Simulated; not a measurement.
# Two runs on ZrS

System: ZrS (2 atoms in the cell).
Method of run 1: DFT LDA, scalar-relativistic, plane waves, PAW, PAW set soft_1, spin-polarised.

The structure derives from an entry of the Crystallography Open Database. Text and figures count atoms from 1; the logs count them from 0 in places.

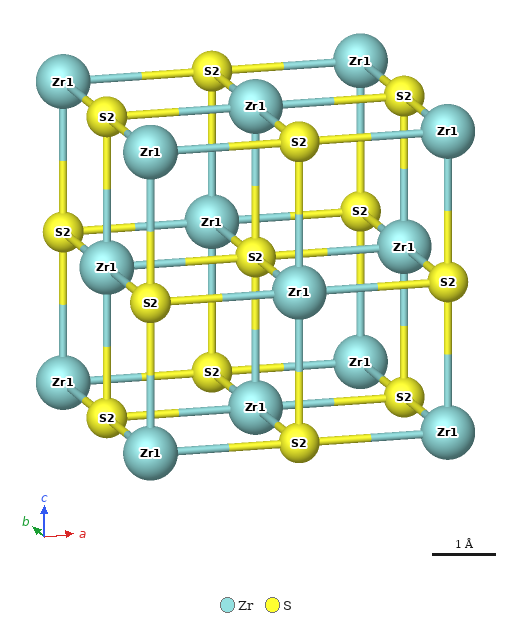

**Figure 1.** The input geometry (ball-and-stick view of the cell 4 times as large as that of the calculation, set on its symmetry axes, seen slightly off an axis; atoms are numbered from 1 in the order of the input). An atom can appear more than once, as a periodic image. Near neighbours in the periodic cell (some may lie outside the picture): Zr has 6 S at 2.49 Å; S has 6 Zr at 2.49 Å.

## The input, run 1
```yaml
crystal:
  lattice:
    - [0.0, 2.4876726478, 2.4876726478]
    - [2.4876726478, 0.0, 2.4876726478]
    - [2.4876726478, 2.4876726478, 0.0]
  atoms:
    - { symbol: Zr, position: [0.0, 0.0, 0.0], spin: 0.2 }
    - { symbol: S, position: [0.5, 0.5, 0.5] }
basis:
  ecutwfc: 420
kpoints:
  mp_grid: { grid: [16, 16, 16] }
hamiltonian:
  xc: lda
  pseudopotentials: { kind: paw, paw: { folder: soft_1 } }
scf:
  occupations: { method: gaussian, width: 0.15 }
  lower_state_search: "off"
output:
  forces: true
  stress: true
  eigenvalues: true
  populations: true
magnetization:
  spin_polarized: true
  initial_magnetization: 0.2
  spin_locking: { lock_magnetization: hard }
```

Launched with:
```bash
dft run input.yaml --threads 2 --pin off --max-ram 4096MiB --backend cpu --events-out ev --progress --plain --runs-dir out
```

Hardware: 2 threads of Intel Xeon (Granite Rapids), 32 GiB of memory available, shared host.

## Output, shortened to warnings, some set-up lines, iterations and results (run 1)
```
Warning: [file] the record states the generating functional pbe (its physics header spells it `PBE`), which answers neither for hamiltonian.xc's functional nor for the lda family's — results may be inconsistent (PPs are generated against a specific XC)
Warning: [file] the record states the generating functional pbe (its physics header spells it `PBE`), which answers neither for hamiltonian.xc's functional nor for the lda family's — results may be inconsistent (PPs are generated against a specific XC)
Warning: output.stress: scf.convergence.dr2_threshold = 1e-7 eV (the SCF's general default) is looser than the 2e-10 eV advised for a printed stress (1e-10 eV for each atom of the cell: 2). What an SCF threshold leaves in a stress goes as its square root, and in the free energy as the threshold itself, and one threshold admits the most on a small cell: of the crystals measured, under no hybrid …
Basis set: ecut = 420 eV, 609 PW (Γ)
Symmetry: 48 space group operations
k-points: 145 of 4096
Initial density: superposition of atomic densities (chi_scale 0.1, normalization cell, long waves kept (reshape's long-wave potential 0.00 eV rms))
[...]
SCF iter   1: F=—  HF=-4950.114834 eV  |F-HF|=—  |Δ(HF+E_count)|=         —  Δρ=1.59e-2 (↑1.07e-2 ↓1.59e-2)  dr2=2.33e-1  dr2_m=5.11e-3  M=0.200 μB ∫|m|=0.200 μB  β_m=0.30  …
SCF iter   2: F=—  HF=-4950.076198 eV  |F-HF|=—  |Δ(HF+E_count)|=   3.86e-2  Δρ=1.10e-2 (↑7.31e-3 ↓1.10e-2)  dr2=1.02e-1  dr2_m=2.75e-3  M=0.200 μB ∫|m|=0.200 μB  β_m=0.60  …
SCF iter   3: F=—  HF=-4950.043896 eV  |F-HF|=—  |Δ(HF+E_count)|=   3.23e-2  Δρ=1.28e-3 (↑1.01e-3 ↓1.28e-3)  dr2=1.29e-3  dr2_m=5.04e-5  M=0.200 μB ∫|m|=0.200 μB  β_m=0.66  …
SCF iter   4: F=—  HF=-4950.043467 eV  |F-HF|=—  |Δ(HF+E_count)|=   4.29e-4  Δρ=1.85e-4 (↑1.85e-4 ↓1.61e-4)  dr2=3.24e-5  dr2_m=3.30e-7  M=0.200 μB ∫|m|=0.200 μB  β_m=0.69  …
SCF iter   5: F=—  HF=-4950.043474 eV  |F-HF|=—  |Δ(HF+E_count)|=   6.71e-6  Δρ=3.97e-5 (↑3.97e-5 ↓2.99e-5)  dr2=1.35e-6  dr2_m=2.97e-8  M=0.200 μB ∫|m|=0.200 μB  β_m=0.69  …
SCF iter   6: F=-4950.043474 eV  HF=-4950.043474 eV  |F-HF|=2.65e-9  |Δ(HF+E_count)|=   5.41e-8  Δρ=6.06e-6 (↑6.06e-6 ↓3.57e-6)  dr2=4.13e-9  dr2_m=5.07e-9  M=0.200 μB …
SCF iter   7: F=-4950.043474 eV  HF=-4950.043474 eV  |F-HF|=1.05e-9  |Δ(HF+E_count)|=   4.38e-9  Δρ=1.19e-6 (↑4.65e-7 ↓1.19e-6)  dr2=1.19e-9  dr2_m=5.14e-11  M=0.200 μB …
SCF iter   8: F=-4950.043474 eV  HF=-4950.043474 eV  |F-HF|=1.82e-12  |Δ(HF+E_count)|=  3.57e-10  Δρ=1.58e-7 (↑1.58e-7 ↓6.82e-8)  dr2=6.69e-12  dr2_m=3.14e-12  M=0.200 μB …
SCF 1 converged in 8 iterations: F = -4950.043474 eV  dr2 = 6.69e-12
SCF converged after 8 iterations
Stability checked in part: among states of this total moment the steps that led to this state did not find it unstable. No probe was made; neither looks for a lower state of another moment (fixed_total_moment; see scf.lower_state_search)
Magnetization: 0.2000 μB (9.1000 up, 8.9000 down)
Absolute magnetization: 0.2000 μB (∫|ρ↑−ρ↓|, with the PAW one-centre terms)
Spin contamination: 0.0000 ħ² per cell (⟨S²⟩ above its minimum at these occupations)
Per-site moments (μB) at R_I (Å): [(0.08399228308056249, 1.0261649672175002), (0.02820798670301168, 1.0261649672175002)]
Free energy (F): -4950.043474 eV
Harris-Foulkes:  -4950.043474 eV  (|F-HF|=1.82e-12)
Internal energy: -4950.030796 eV  (E = F + TS)
E sigma→0 (E₀):  -4950.037135 eV
Entropy (-TS):   -0.012677 eV (-6.339 meV/atom)
Fermi energy:    17.071308 (↑ 17.229478, ↓ 16.913138) eV
--- Per-component energies (eV) ---
  E_band       = -28.208276
  E_kinetic    = 436.864062
  E_local      = -594.933513  (includes V_loc(G=0)·N_el)
  E_nonlocal   = 114.746323
  E_hartree    = 198.463617
  E_xc         = -247.803586
  E_vxc        = -273.308615  (∫ρ·V_xc dr)
  E_paw        = -3436.554303  (= ΣΔE_a)
  E_vpaw       = -108.503770  (= ΣTr[D̂ρ^β])
  E_aug_tail   = -0.000025  (compensation charges beyond the density's cutoff)
  E_ewald      = -1421.336968
  E_core_change = 0.523598  (= ΣΔE_core)
  E_smearing   = -0.012677  (= −TS)
  E_closure    = 0.000000  (closes the sum)
  Σ components = -4950.043474   (vs F -4950.043474, Δ=0.00e0)
--- Forces (eV/Å), atoms counted from 1 ---
  atom   1  Zr    -0.00000000     0.00000000    -0.00000000
  atom   2  S      0.00000000    -0.00000000     0.00000000
  max |Σ_I F_I| component: 7.89e-30 eV/Å
--- Stress (GPa, compression-positive) ---
       18.239259      -0.000000       0.000000
       -0.000000      18.239259      -0.000000
        0.000000       0.000000      18.239259
  P = ⅓ Tr σ = 18.2393 GPa (182.393 kbar)
--- Löwdin populations: 2 sites ---
  site symbol       q [e]    m [muB]
     0     Zr     11.9047     0.1672
     1      S      5.9365     0.0176
  spilling = 0.008820 (of n_electrons = 18.000000)
```

The input of run 2 differs as follows (lines with − go, lines with + come):
```diff
-    - [0.0, 2.4876726478, 2.4876726478]
-    - [2.4876726478, 0.0, 2.4876726478]
-    - [2.4876726478, 2.4876726478, 0.0]
+    - [0.0, 2.4459881587, 2.4459881587]
+    - [2.4459881587, 0.0, 2.4459881587]
+    - [2.4459881587, 2.4459881587, 0.0]
-    - { symbol: Zr, position: [0.0, 0.0, 0.0], spin: 0.2 }
+    - { symbol: Zr, position: [0.0, 0.0, 0.0], spin: 0.7 }
-  initial_magnetization: 0.2
+  initial_magnetization: 0.7
```

What does this change do to the results?

The total moment is fixed by the input in run 1 and run 2, so the state need not be the lowest. With the same functional and potentials, run 2 lies 204.0 meV per atom higher. The net moment of the cell goes from 0.20 to 0.70 μB. The pressure goes from 18.24 to 32.69 GPa. The volume per atom goes from 15.40 to 14.63 Å³. The number of SCF iterations is the same. The plane waves at Γ go from 609 to 537.

## Output, shortened to warnings, some set-up lines, iterations and results (run 2)
```
Warning: [file] the record states the generating functional pbe (its physics header spells it `PBE`), which answers neither for hamiltonian.xc's functional nor for the lda family's — results may be inconsistent (PPs are generated against a specific XC)
Warning: [file] the record states the generating functional pbe (its physics header spells it `PBE`), which answers neither for hamiltonian.xc's functional nor for the lda family's — results may be inconsistent (PPs are generated against a specific XC)
Warning: output.stress: scf.convergence.dr2_threshold = 1e-7 eV (the SCF's general default) is looser than the 2e-10 eV advised for a printed stress (1e-10 eV for each atom of the cell: 2). What an SCF threshold leaves in a stress goes as its square root, and in the free energy as the threshold itself, and one threshold admits the most on a small cell: of the crystals measured, under no hybrid …
Basis set: ecut = 420 eV, 537 PW (Γ)
Symmetry: 48 space group operations
k-points: 145 of 4096
Initial density: superposition of atomic densities (chi_scale 0.1, normalization cell, long waves kept (reshape's long-wave potential 0.00 eV rms))
[...]
SCF iter   1: F=—  HF=-4949.680493 eV  |F-HF|=—  |Δ(HF+E_count)|=         —  Δρ=2.63e-2 (↑1.17e-2 ↓2.63e-2)  dr2=2.26e-1  dr2_m=6.46e-2  M=0.700 μB ∫|m|=0.700 μB  β_m=0.30  …
SCF iter   2: F=—  HF=-4949.655327 eV  |F-HF|=—  |Δ(HF+E_count)|=   2.52e-2  Δρ=1.86e-2 (↑8.88e-3 ↓1.86e-2)  dr2=1.03e-1  dr2_m=3.47e-2  M=0.700 μB ∫|m|=0.700 μB  β_m=0.64  …
SCF iter   3: F=—  HF=-4949.636283 eV  |F-HF|=—  |Δ(HF+E_count)|=   1.90e-2  Δρ=2.02e-3 (↑1.15e-3 ↓2.02e-3)  dr2=2.89e-3  dr2_m=2.30e-4  M=0.700 μB ∫|m|=0.700 μB  β_m=0.63  …
SCF iter   4: F=—  HF=-4949.635521 eV  |F-HF|=—  |Δ(HF+E_count)|=   7.62e-4  Δρ=3.40e-4 (↑3.32e-4 ↓3.40e-4)  dr2=1.03e-4  dr2_m=5.75e-6  M=0.700 μB ∫|m|=0.700 μB  β_m=0.69  …
SCF iter   5: F=—  HF=-4949.635544 eV  |F-HF|=—  |Δ(HF+E_count)|=   2.28e-5  Δρ=7.39e-5 (↑7.39e-5 ↓6.75e-5)  dr2=3.55e-6  dr2_m=3.96e-7  M=0.700 μB ∫|m|=0.700 μB  β_m=0.70  …
SCF iter   6: F=—  HF=-4949.635544 eV  |F-HF|=—  |Δ(HF+E_count)|=   2.78e-8  Δρ=1.55e-5 (↑9.57e-6 ↓1.55e-5)  dr2=3.99e-8  dr2_m=3.67e-8  M=0.700 μB ∫|m|=0.700 μB  β_m=0.71  …
SCF iter   7: F=-4949.635544 eV  HF=-4949.635544 eV  |F-HF|=2.71e-9  |Δ(HF+E_count)|=   1.74e-8  Δρ=3.76e-6 (↑3.76e-6 ↓3.15e-6)  dr2=4.02e-10  dr2_m=3.03e-9  M=0.700 μB …
SCF iter   8: F=-4949.635544 eV  HF=-4949.635544 eV  |F-HF|=2.36e-11  |Δ(HF+E_count)|=   3.16e-9  Δρ=3.40e-7 (↑3.37e-7 ↓3.40e-7)  dr2=4.88e-12  dr2_m=2.94e-11  M=0.700 μB …
SCF 1 converged in 8 iterations: F = -4949.635544 eV  dr2 = 4.88e-12
SCF converged after 8 iterations
Stability checked in part: among states of this total moment the steps that led to this state did not find it unstable. No probe was made; neither looks for a lower state of another moment (fixed_total_moment; see scf.lower_state_search)
Magnetization: 0.7000 μB (9.3500 up, 8.6500 down)
Absolute magnetization: 0.7000 μB (∫|ρ↑−ρ↓|, with the PAW one-centre terms)
Spin contamination: 0.0001 ħ² per cell (⟨S²⟩ above its minimum at these occupations)
Per-site moments (μB) at R_I (Å): [(0.2805342267589052, 1.00897011546375), (0.10481340158641658, 1.00897011546375)]
Free energy (F): -4949.635544 eV
Harris-Foulkes:  -4949.635544 eV  (|F-HF|=2.36e-11)
Internal energy: -4949.624701 eV  (E = F + TS)
E sigma→0 (E₀):  -4949.630123 eV
Entropy (-TS):   -0.010842 eV (-5.421 meV/atom)
Fermi energy:    17.941567 (↑ 18.477765, ↓ 17.405369) eV
--- Per-component energies (eV) ---
  E_band       = -11.225871
  E_kinetic    = 441.011432
  E_local      = -566.081231  (includes V_loc(G=0)·N_el)
  E_nonlocal   = 115.302158
  E_hartree    = 191.275778
  E_xc         = -249.193806
  E_vxc        = -275.114412  (∫ρ·V_xc dr)
  E_paw        = -3436.903235  (= ΣΔE_a)
  E_vpaw       = -108.895330  (= ΣTr[D̂ρ^β])
  E_aug_tail   = -0.000025  (compensation charges beyond the density's cutoff)
  E_ewald      = -1445.559369
  E_core_change = 0.523598  (= ΣΔE_core)
  E_smearing   = -0.010842  (= −TS)
  E_closure    = 0.000000  (closes the sum)
  Σ components = -4949.635544   (vs F -4949.635544, Δ=0.00e0)
--- Forces (eV/Å), atoms counted from 1 ---
  atom   1  Zr    -0.00000000     0.00000000    -0.00000000
  atom   2  S      0.00000000    -0.00000000    -0.00000000
  max |Σ_I F_I| component: 7.63e-30 eV/Å
--- Stress (GPa, compression-positive) ---
       32.690640       0.000000       0.000000
        0.000000      32.690640      -0.000000
        0.000000      -0.000000      32.690640
  P = ⅓ Tr σ = 32.6906 GPa (326.906 kbar)
--- Löwdin populations: 2 sites ---
  site symbol       q [e]    m [muB]
     0     Zr     11.9576     0.5755
     1      S      5.8732     0.0669
  spilling = 0.009399 (of n_electrons = 18.000000)
```

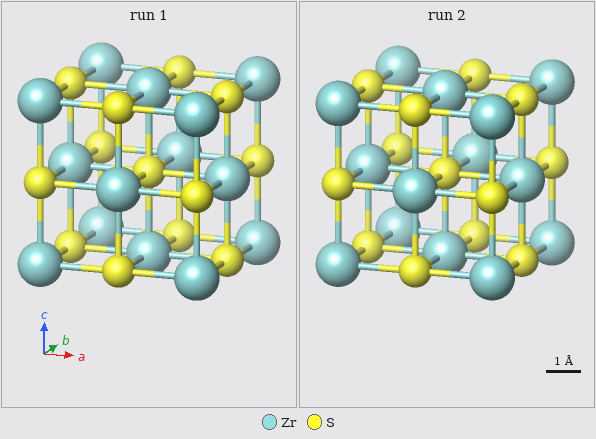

**Figure 2.** The two input geometries at one scale (ball-and-stick view of the cell 4 times as large as that of the calculation, set on its symmetry axes, seen slightly off an axis). No atom moves by more than 0.005 Å relative to the cell. Cell: a = b = c 4.975 → 4.892 Å (−1.7 %). Volume −4.9 %. Among the contacts that change: S–Zr 2.488 → 2.446 Å.

## The two runs side by side

```tsv
quantity	run 1	run 2
outcome	converged	converged
free energy per atom (eV)	−2475.0217	−2474.8178
energy per atom, smearing taken to zero (eV)	−2475.0186	−2474.8151
gap on the mesh (eV)	0.00	0.00
net moment of the cell (μB)	0.20	0.70
absolute moment of the cell (μB)	0.20	0.70
pressure (GPa)	18.24	32.69
volume per atom (Å³)	15.40	14.63
largest force (eV/Å)	0.000	0.000
SCF iterations	8	8
irreducible k-points	145	145
plane waves at Γ	609	537
wall time (shared host)	2.4 s	2.5 s
```

For both runs: Warnings: the PAW datasets were made with another functional; the SCF threshold is looser than advised for the printed stress. For run 1: The cell is under a pressure of 18.2 GPa at this level, so it is not at its volume of zero pressure. For run 2: The cell is under a pressure of 33 GPa at this level, so it is not at its volume of zero pressure.
